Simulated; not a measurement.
Given this structure:

```cif
data_structure
_symmetry_space_group_name_H-M 'P 1'
_symmetry_Int_Tables_number 1
_cell_length_a 3.9483
_cell_length_b 3.9483
_cell_length_c 16.3721
_cell_angle_alpha 90.000
_cell_angle_beta 90.000
_cell_angle_gamma 90.000
_cell_volume 255.23
loop_
_atom_site_label
_atom_site_type_symbol
_atom_site_fract_x
_atom_site_fract_y
_atom_site_fract_z
_atom_site_occupancy
Ti1 Ti 0.00000 0.00000 0.88161 1
Al1 Al 0.00000 0.00000 0.37492 1
Al2 Al 0.50000 0.00000 0.00000 1
Al3 Al 0.00000 0.50000 0.00000 1
Ti2 Ti 0.00000 0.00000 0.11839 1
Al4 Al 0.50000 0.50000 0.12508 1
Al5 Al 0.50000 0.00000 0.25000 1
Al6 Al 0.00000 0.50000 0.25000 1
Ti3 Ti 0.50000 0.50000 0.38161 1
Al7 Al 0.50000 0.50000 0.87492 1
Al8 Al 0.00000 0.50000 0.50000 1
Al9 Al 0.50000 0.00000 0.50000 1
Ti4 Ti 0.50000 0.50000 0.61839 1
Al10 Al 0.00000 0.00000 0.62508 1
Al11 Al 0.00000 0.50000 0.75000 1
Al12 Al 0.50000 0.00000 0.75000 1
```

Question: Before looking at a picture, describe the arrangement of atoms.

Answer: The compound is TiAl₃. The symmetry is that of I4/mmm (No. 139), on a body-centred tetragonal lattice. One cell contains 4 Ti, 12 Al, 16 atoms in all. Each Ti has twelve Al in a cuboctahedral arrangement at 2.77 to 2.92 Å. The coordination shell of Al holds eight Al and four Ti in a cuboctahedral arrangement (2.79 to 2.84 Å to Al, 2.77 to 2.92 Å to Ti). The bonds build a three-dimensional framework.

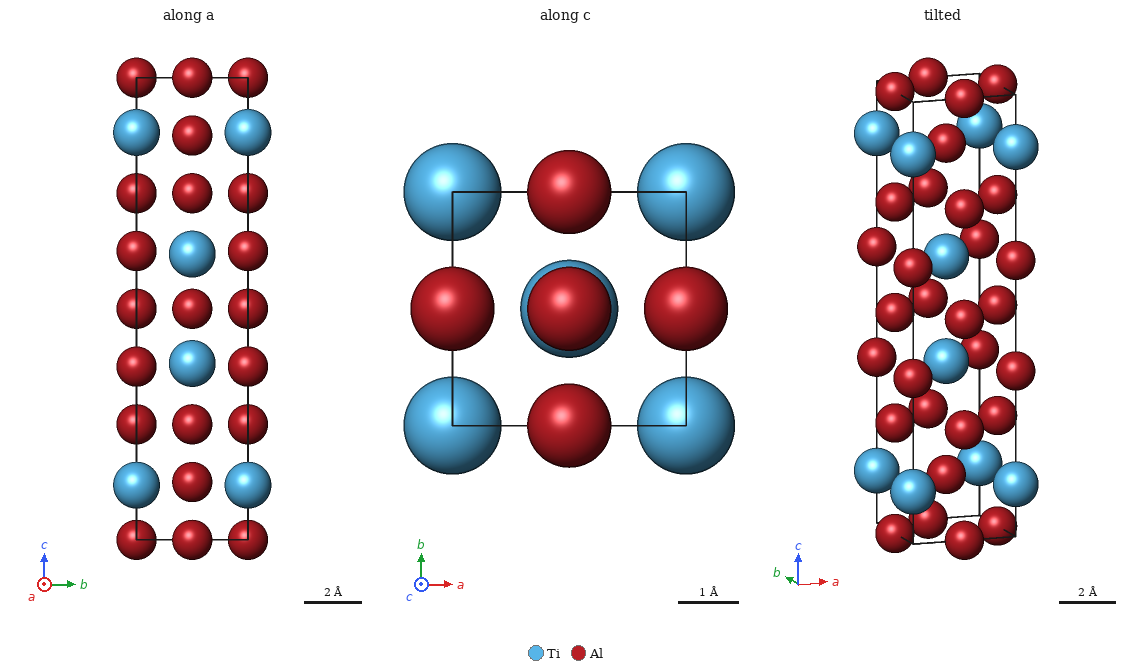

Spheres-only drawing of the structure, looking along the a axis, along the c axis and slightly off an axis. The edges of the conventional unit cell are marked.

The initial geometry was a structure based on an entry of the Materials Project. Earlier steps of the study may have refined or changed the cell and positions. It went into a calculation with the program.

Time and hardware: the PBEsol single point behind this (16 atoms in its input) took 31 s (wall time) on 4 threads of AMD EPYC 7R43 (Zen 3), with a peak memory of 1.3 GiB. Launch command: `dft run input.yaml --threads 4 --pin off --max-ram 11264MiB --backend cpu --events-out ev --progress --plain --runs-dir out`. The host was shared with other jobs. The program was a development build.
